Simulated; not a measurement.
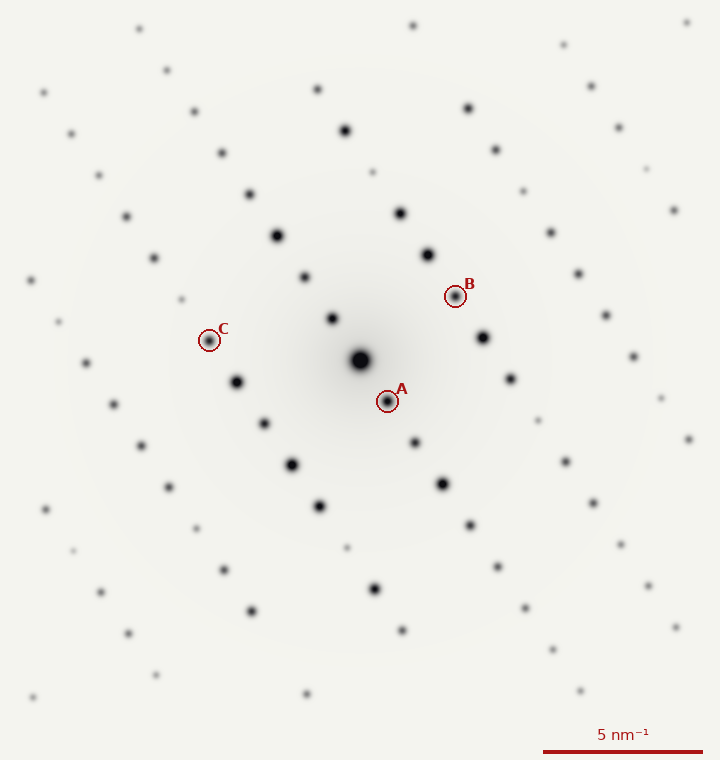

Simulated selected-area electron diffraction pattern (100 kV, kinematic approximation, thin crystal, B = 0.5 Å² for all atoms). The zone axis points towards the electron source and the pattern is seen from the source side.

CmCl₃, space group P6_3/m (No. 176), a = 7.37 Å, c = 4.18 Å (hexagonal axes). Structure: the input geometry of an electronic-structure calculation (not necessarily at equilibrium).

Spot A is indexed 0 -1 0 and spot B 2 -1 -1.

Give hkl for C.

Answer. C = −2A − B = -2 3 1 (d = 2.091 Å).

Find the zone axis.

Answer. The cross product of A and B is parallel to [102]; every spot obeys hu + kv + lw = 0.

What are the spacings of A and B and the angle between them?

Answer. d(A) = 6.386 Å, d(B) = 2.767 Å, and the angle is 90.0°.

Time and hardware: a run of the calculation behind this (8 atoms in its input) took 20 s (wall time) on 2 threads of Arm Neoverse V1, with a peak memory of 0.58 GiB. The host was shared, so the time is rough. The program was a development build.
